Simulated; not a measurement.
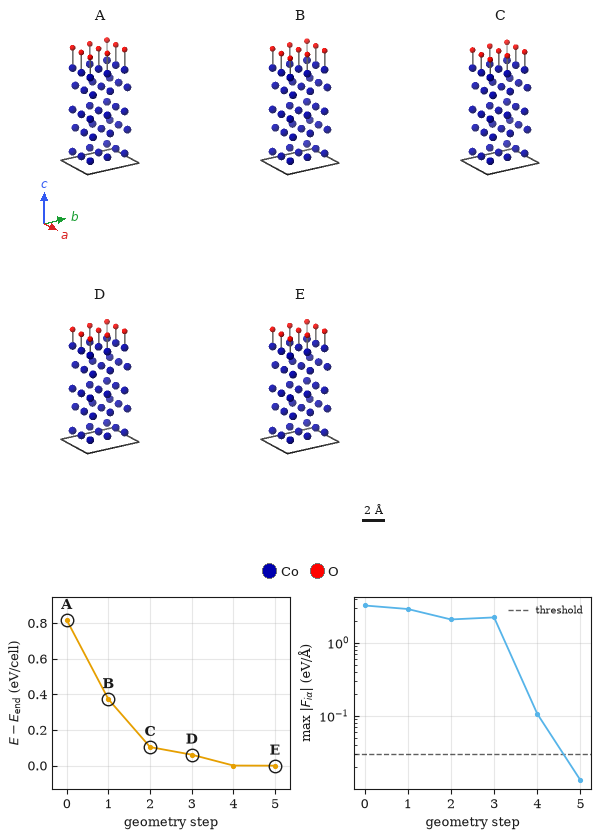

Frames of a constrained relaxation of a slab of composition Co5O (cut from the P6_3/mmc phase), marked on the history of the run. Style: ball-and-stick. Shown: the 3 × 3 repeat of the cell, outlined in the plane, without the vacuum, slightly off an axis.

Case: O put at a top Co site. The slab is the (0 0 1) face of Co with O on it. 2 atoms are held fixed.

These are results of DFT PBEsol, scalar-relativistic, plane waves, PAW, not measurements.

Input
```yaml
crystal:
  lattice:
    - [2.4564222732, 0.0, 0.0]
    - [-1.2282111366, 2.127324091, 0.0]
    - [0.0, 0.0, 26.9388271088]
  atoms:
    - { symbol: Co, position: [0.6666666667, 0.3333333333, 0.3155296986], spin: 1.94 }
    - { symbol: Co, position: [0.3333333333, 0.6666666667, 0.3892042788], spin: 1.87 }
    - { symbol: Co, position: [0.6666666667, 0.3333333333, 0.4631034765], spin: 1.83 }
    - { symbol: Co, position: [0.3333333333, 0.6666666667, 0.5374082406], spin: 1.86 }
    - { symbol: Co, position: [0.6666666667, 0.3333333333, 0.6089479136], spin: 1.92 }
    - { symbol: O, position: [0.6666666667, 0.3333333333, 0.6802205043], spin: 2.0 }
basis:
  ecutwfc: 420
kpoints:
  mp_grid: { grid: [12, 12, 1] }
hamiltonian:
  xc: pbesol
scf:
  occupations: { method: gaussian, width: 0.1 }
output:
  forces: true
  eigenvalues: true
  populations: true
  write_density: true
  write_potential: true
  elf: true
  volumetric_format: npy
magnetization:
  spin_polarized: true
relax:
  adjacent_minimum: "off"
  f_tol: 0.03
  max_steps: 70
  constraints: [{ sites: [0, 1] }]
efield:
  axis: 3
  dipole_correction: true
  ramp_width: 0.04
```

Launched with:
```bash
dft run input.yaml --threads 2 --pin off --max-ram 5120MiB --backend cpu --events-out ev --progress --plain --runs-dir out
```

> What happens along the run?

O6 moves most: 0.26 Å along the normal (−c). By element the largest moves are O 0.26 Å, Co 0.05 Å. The lattice vectors keep their values. Near-neighbour distances that change, for instance: Co5–O6 1.920 → 1.611 Å, Co4–Co5 2.393 → 2.471 Å, Co3–Co4 2.453 → 2.411 Å, Co2–Co3 2.444 → 2.448 Å. Over 5 geometry steps the energy falls by 0.817 eV per cell of the calculation. Largest force component left free by the constraints: 3.2 eV/Å at the start, 0.013 eV/Å at the end. The program noted that the starting moments weren't kept. Cost: 6.7 min on 2 threads of Intel(R) Xeon(R) Processor @ 2.50GHz (Skylake/Cascade Lake) (shared host), peak memory 0.66 GiB. From step 0 to 1: O6 moves most (0.10 Å), energy −0.445 eV per cell of the calculation. From step 1 to 2: O6 moves most (0.12 Å), energy −0.268 eV per cell of the calculation. From step 2 to 3: Co5 moves most (0.11 Å), energy −42.8 meV per cell of the calculation. From step 3 to 5: Co5 moves most (0.06 Å), energy −61.7 meV per cell of the calculation.

```tsv
step	E − E(0), meV/atom	largest force component, eV/Å
0	0.00	3.2381
1	-74.11	2.8983
2	-118.82	2.0861
3	-125.96	2.2247
4	-136.12	0.1067
5	-136.24	0.0132
```

Limits of the set-up: the periodic images lie only 2.5 Å apart, so the values are limited by the cell's size.
